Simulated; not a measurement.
# Band-structure calculation, with input and output: Ba2ZnWO6 (part 2 of 2)

The same run, continued: Ba2ZnWO6 (Fm-3m, 10 atoms in the cell); DFT, PBE0, plane waves, PAW, no spin polarisation; cutoff 420 eV, 4×4×4 k-mesh, fixed occupations. The structure derives from an entry of the Crystallography Open Database. The geometry comes from this level: r2SCAN.

Geometry of the input (Å; fractional positions):
```
0.0000  4.0632  4.0632
4.0632  0.0000  4.0632
4.0632  4.0632  0.0000
Ba 0.2500  0.2500  0.2500
Ba 0.7500  0.7500  0.7500
Zn 0.5000  0.5000  0.5000
W  0.0000  0.0000  0.0000
O  0.7628  0.2372  0.2372
O  0.2372  0.7628  0.2372
O  0.2372  0.7628  0.7628
O  0.7628  0.2372  0.7628
O  0.2372  0.2372  0.7628
O  0.7628  0.7628  0.2372
```

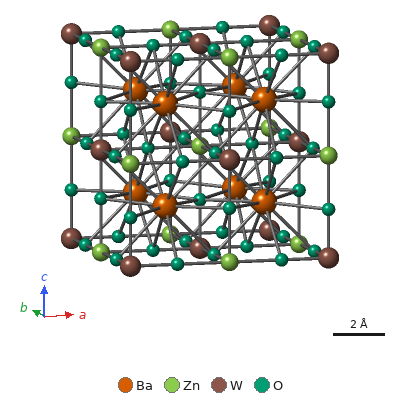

Fig. 1: The structure (ball-and-stick view of the cell 4 times as large as that of the calculation, set on its symmetry axes, seen slightly off an axis). An atom can appear more than once, as a periodic image.

**Output, continued**
```
SCF iter   1: F=—  HF=-29022.484672 eV  |F-HF|=—  |Δ(HF+E_count)|=         —  Δρ=5.74e-5  dr2=2.94e-6  ethr=7.81e-7  ⟨swp⟩=4.6  Hψ=908  notcnv=0
preconditioner: auto → none  [insulator: Δε(μ)=5.273 eV  Ē_g=15.286 eV  n_scr=26 (ndim 8)  ℏωp=27.6 eV  f_vac=0.000]
SCF iter   2: F=—  HF=-29022.484677 eV  |F-HF|=—  |Δ(HF+E_count)|=   4.53e-6  Δρ=2.77e-5  dr2=4.79e-7  ethr=3.24e-9  ⟨swp⟩=6.2  Hψ=1579  notcnv=0  defer=6
SCF iter   3: F=—  HF=-29022.484677 eV  |F-HF|=—  |Δ(HF+E_count)|=   9.84e-8  Δρ=1.24e-5  dr2=8.63e-8  ethr=4.41e-10  ⟨swp⟩=4.1  Hψ=934  notcnv=0
SCF iter   4: F=—  HF=-29022.484677 eV  |F-HF|=—  |Δ(HF+E_count)|=   3.31e-7  Δρ=6.88e-6  dr2=7.54e-8  ethr=6.88e-11  ⟨swp⟩=6.4  Hψ=1379  notcnv=0  defer=4
SCF iter   5: F=—  HF=-29022.484677 eV  |F-HF|=—  |Δ(HF+E_count)|=   2.16e-8  Δρ=3.70e-6  dr2=1.12e-8  ethr=6.88e-11  ⟨swp⟩=4.0  Hψ=1084  notcnv=0
SCF iter   6: F=-29022.484677 eV  HF=-29022.484677 eV  |F-HF|=2.22e-10  |Δ(HF+E_count)|=   6.68e-9  Δρ=5.05e-7  dr2=9.45e-10  ethr=1.21e-11  ⟨swp⟩=4.0  Hψ=1028  notcnv=0
SCF 3 converged in 6 iterations: F = -29022.484677 eV  dr2 = 9.45e-10
  Residual-converged pass: ⟨swp⟩=3.1  Hψ=1083  notcnv=0  max |occ|·‖R‖ = 9.7e-7 eV (tolerance 9.9e-7 eV)  dr2=9.36e-10  dr2_onsite=1.17e-10  max |Δocc| = 0.0e0
hybrid outer 2: dexx = +2.154e-6 eV, tail = 4.15e-8 eV, Δε = 4.92e-3 eV (about 1.15e-4 eV left of the loop's levels), ΔF = 1.26e-2 eV/Å (tail 1.39e-3)
Exchange kernel: α = 0.2500, full range, Wigner–Seitz truncation, v(0) = 14536.4362 eV·Å³, q-mesh 4×4×4, nearest image of the exchange supercell L = 22.99 Å, pair-density grid 24×24×24, without the augmentation charges, whose exchange is taken in its separable form by FFT convolution over the k-point mesh (sized by the pseudopotential files, 32×32×32 at the most), smooth part of the exact exchange by density-matrix convolution in up to 4.39 GiB of GPU memory as planned if the GPU has room (build and FFT work areas not counted)
Frozen-core exchange: fock
SCF iter   1: F=—  HF=-29022.484677 eV  |F-HF|=—  |Δ(HF+E_count)|=         —  Δρ=2.36e-6  dr2=3.49e-9  ethr=2.53e-10  ⟨swp⟩=7.2  Hψ=928  notcnv=0
preconditioner: auto → none  [insulator: Δε(μ)=5.272 eV  Ē_g=15.286 eV  n_scr=26 (ndim 8)  ℏωp=27.6 eV  f_vac=0.000]
SCF iter   2: F=-29022.484677 eV  HF=-29022.484677 eV  |F-HF|=1.24e-10  |Δ(HF+E_count)|=  6.88e-10  Δρ=5.76e-7  dr2=3.62e-10  ethr=4.04e-12  ⟨swp⟩=4.6  Hψ=1240  notcnv=0
SCF 4 converged in 2 iterations: F = -29022.484677 eV  dr2 = 3.62e-10
  Residual-converged pass: ⟨swp⟩=3.0  Hψ=950  notcnv=0  max |occ|·‖R‖ = 1.2e-6 eV (tolerance 1.3e-6 eV)  dr2=3.67e-10  dr2_onsite=7.64e-11  max |Δocc| = 0.0e0
```

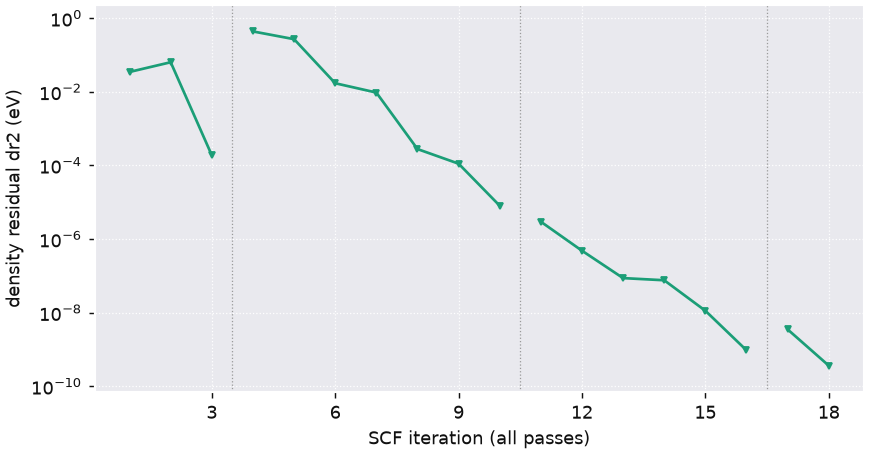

Fig. 2: Convergence of the self-consistent field: density residual dr2 against the SCF iteration. The run starts with a semilocal functional; after that each stretch between dotted lines is one SCF of the hybrid functional between two exact rebuilds of the exchange operator by the outer loop. Early passes are stopped at a loose threshold. The passes take 3, 7, 6 and 2 iterations.

```
hybrid outer 3: dexx = +1.108e-9 eV, tail = 8.89e-10 eV, Δε = 6.90e-5 eV (about 1.42e-5 eV left of the loop's levels), ΔF = 1.24e-4 eV/Å (tail 1.50e-4)
NSCF: frozen V_eff on 8 k-points
hybrid SCF converged: 3 outer / 15 inner (+3 warm-up), last move |dexx| = 1.11e-9 eV, tail = 8.89e-10 eV
Stability not checked: this state was not tested for a lower state beside it, because the functional holds exact exchange (a hybrid, or Hartree-Fock), whose exchange loop this test does not read (fock_operator; see scf.lower_state_search)
Free energy (F): -29022.484677 eV
Frozen-core exchange: fock
Harris-Foulkes:  -29022.484677 eV  (|F-HF|=1.24e-10)
Internal energy: -29022.484677 eV  (E = F + TS)
E sigma→0 (E₀):  -29022.484677 eV
Fermi energy:    8.490389 eV
--- Per-component energies (eV) ---
  E_band       = -285.449792
  E_kinetic    = 1976.154451
  E_local      = -5246.427213  (includes V_loc(G=0)·N_el)
  E_nonlocal   = 1017.628559
  E_hartree    = 2057.508999
  E_xc         = -914.670792
  E_vxc        = -874.036829  (∫ρ·V_xc dr)
  E_exx        = -270.978065  (= α·E_x^exact, valence–valence)
  E_paw        = -21804.290918  (= ΣΔE_a)
  E_vpaw       = -731.843938  (= ΣTr[D̂ρ^β])
  E_aug_tail   = 0.013950  (compensation charges beyond the density's cutoff)
  E_ewald      = -5834.606554
  E_core_change = -2.817095  (= ΣΔE_core)
  E_smearing   = -0.000000  (= −TS)
  E_closure    = 0.000001  (closes the sum)
  Σ components = -29022.484677   (vs F -29022.484677, Δ=3.64e-12)
--- Forces (eV/Å), atoms counted from 1 ---
  atom   1  Ba    -0.00000000     0.00000000     0.00000000
  atom   2  Ba    -0.00000000    -0.00000000    -0.00000000
  atom   3  Zn     0.00000000    -0.00000000    -0.00000000
  atom   4  W     -0.00000000     0.00000000     0.00000000
  atom   5  O     -0.36501631    -0.00000000    -0.00000000
  atom   6  O     -0.00000000    -0.36501631    -0.00000000
  atom   7  O      0.36501631     0.00000000     0.00000000
  atom   8  O     -0.00000000     0.36501631     0.00000000
  atom   9  O      0.00000000     0.00000000    -0.36501631
  atom  10  O      0.00000000     0.00000000     0.36501631
  max |Σ_I F_I| component: 2.22e-16 eV/Å
--- Stress (GPa, compression-positive) ---
       -1.342867       0.000000      -0.000000
        0.000000      -1.342867       0.000000
       -0.000000       0.000000      -1.342867
  P = ⅓ Tr σ = -1.3429 GPa (-13.429 kbar)
--- Band table (eV; the first three rows and the last of 8) ---
  k-point 0: bands = ["-69.3073", "-32.1182", "-32.1182", "-32.1182", "-17.6871", "-17.4328", "-10.3436", "-9.6162", "-9.6162", "-9.0236", "-9.0236", "-9.0236", "-2.5549", "-2.5549", "-2.5549", "-1.8234", "-1.8234", "-1.8234", "2.1191", "2.1191", "2.3987", "3.0121", "3.0121", "3.0121", "5.3165", "5.3165", "5.3165", "5.4930", "5.4930", "5.7604", "5.7604", "5.7604", "7.3042", "7.3042", "7.3042", "8.1619", "8.1619", "8.1619", "8.4904", "8.4904", "8.4904", "14.0950", "14.0950", "14.0950", "15.8828", "15.8828", "16.5303"]
  k-point 1: bands = ["-69.3073", "-32.1184", "-32.1184", "-32.1182", "-17.6390", "-17.4612", "-10.3494", "-9.6753", "-9.6753", "-9.2451", "-8.9825", "-8.9825", "-2.3623", "-2.3623", "-2.0786", "-1.8312", "-1.8312", "-1.5954", "2.3105", "2.3105", "2.8760", "2.9664", "3.0017", "3.0017", "4.3821", "4.3821", "4.7085", "5.0738", "5.0738", "5.2559", "6.6629", "6.6629", "7.1179", "7.1179", "7.3295", "7.4396", "8.1002", "8.1002", "8.3232", "8.3611", "8.3611", "14.1485", "14.2259", "14.2259", "16.6926", "16.6926", "17.3812"]
  k-point 2: bands = ["-69.3073", "-32.1185", "-32.1185", "-32.1184", "-17.5435", "-17.5367", "-10.3401", "-9.7276", "-9.7276", "-9.4692", "-8.9483", "-8.9483", "-2.0630", "-2.0630", "-1.9382", "-1.9382", "-1.4574", "-1.4285", "2.6406", "2.6406", "2.8901", "2.9900", "2.9900", "3.5313", "3.6386", "3.6386", "4.1968", "4.5860", "4.8242", "4.8242", "6.4433", "6.8605", "6.8605", "7.1365", "7.1365", "7.6647", "7.8887", "7.8887", "8.0668", "8.4495", "8.4495", "14.1935", "14.2910", "14.2910", "18.0416", "18.1733", "18.1733"]
  k-point 7: bands = ["-69.3073", "-32.1186", "-32.1186", "-32.1185", "-17.5320", "-17.5320", "-10.3909", "-10.0256", "-9.6642", "-9.0949", "-9.0618", "-9.0618", "-1.7848", "-1.7848", "-1.7295", "-1.6865", "-1.5824", "-1.5211", "2.1513", "2.1889", "2.8980", "2.8980", "2.9696", "2.9993", "3.6957", "4.1949", "4.1949", "4.6764", "5.8252", "5.8750", "5.8750", "6.5548", "6.9743", "6.9743", "7.1337", "7.1337", "7.2480", "7.5841", "7.8110", "8.1057", "8.1057", "14.2490", "14.2490", "14.8706", "16.4104", "18.4816", "18.4816"]
```

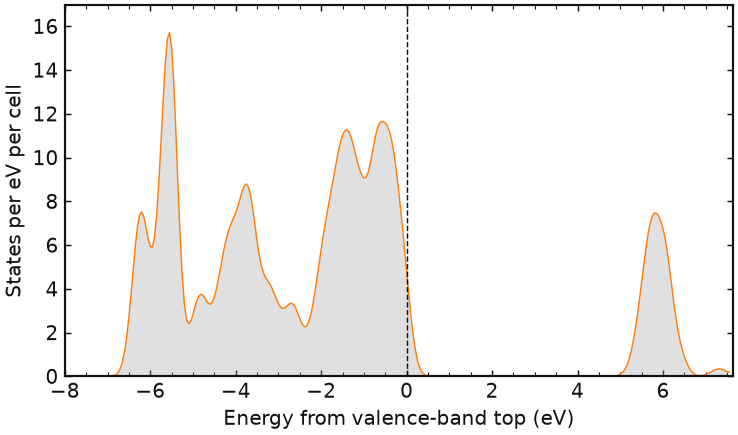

Fig. 3: Density of states (the curve is built from the levels of the k mesh with Gaussians 0.4 eV wide, which also blur the band edges), with energies from the valence-band top. There is a gap of 5.27 eV on the k-point mesh. Small ripples come from the finite k-point mesh.

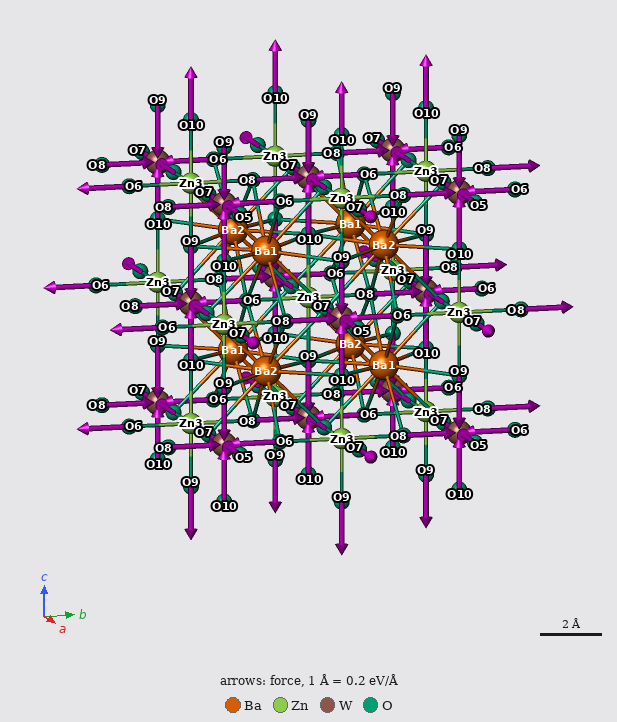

Fig. 4: Forces on the atoms as pink arrows (ball-and-stick view of the cell 4 times as large as that of the calculation, set on its symmetry axes, seen slightly off an axis; bonded neighbours outside the cell are drawn too; atoms are numbered from 1 in the order of the input). The largest act on all 6 O atoms (0.37 eV/Å). The geometry is not a stationary point of this energy.

The PBE0 single point behind this (10 atoms in its input) needed 55 s on one NVIDIA H100 GPU, with 2 threads of AMD EPYC 7R13 (Zen 3). The host was shared with other jobs. The program was a development build.
